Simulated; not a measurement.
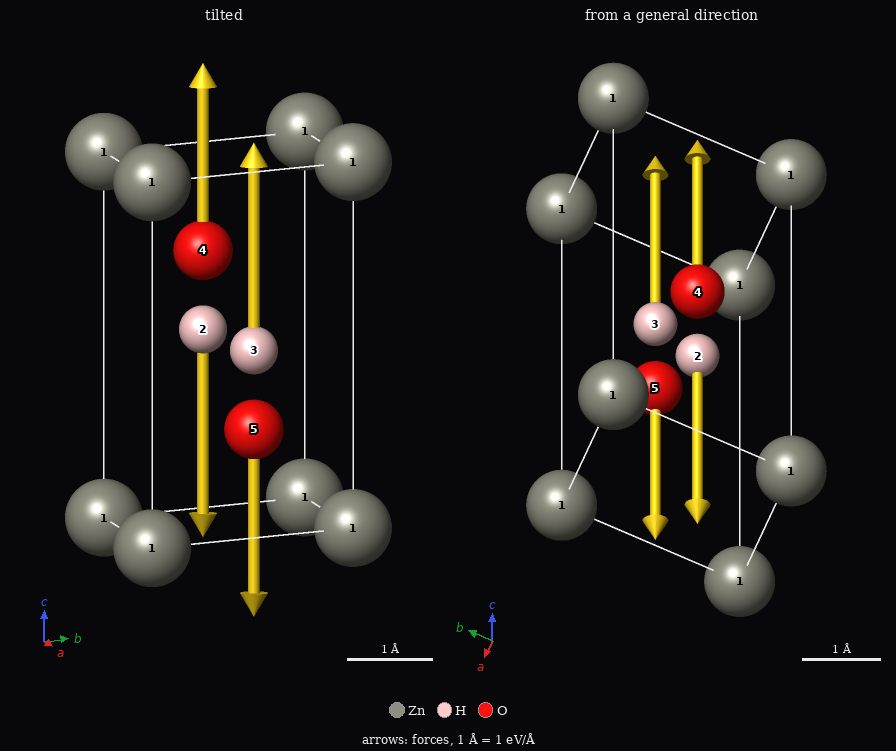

The figure gives a spheres-only picture of the atoms, viewed slightly off an axis and from a general direction. One simulation cell is framed, with atoms on its boundary repeated. The arrows are the computed forces on the atoms.

System: ZnH2O2. Results below were computed with an electronic-structure code, DFT LDA, scalar-relativistic, plane waves, PAW; the settings were wavefunction cutoff 420 eV, a 9×9×6 grid in reciprocal space, Gaussian smearing of 0.05 eV, no spin polarisation.

Are the forces small enough to call this converged?

No. The atoms still feel forces of up to about 2.2 eV/Å, far above a usual threshold of 0.01 to 0.03 eV/Å.

The initial geometry was a structure listed in the Materials Project. The cell was then strained or its atoms displaced on purpose. An electronic-structure calculation with the program was run on it.

The LDA single point behind this (5 atoms in its input) needed 2.4 s on one thread (processor not recorded). The program was a development build.
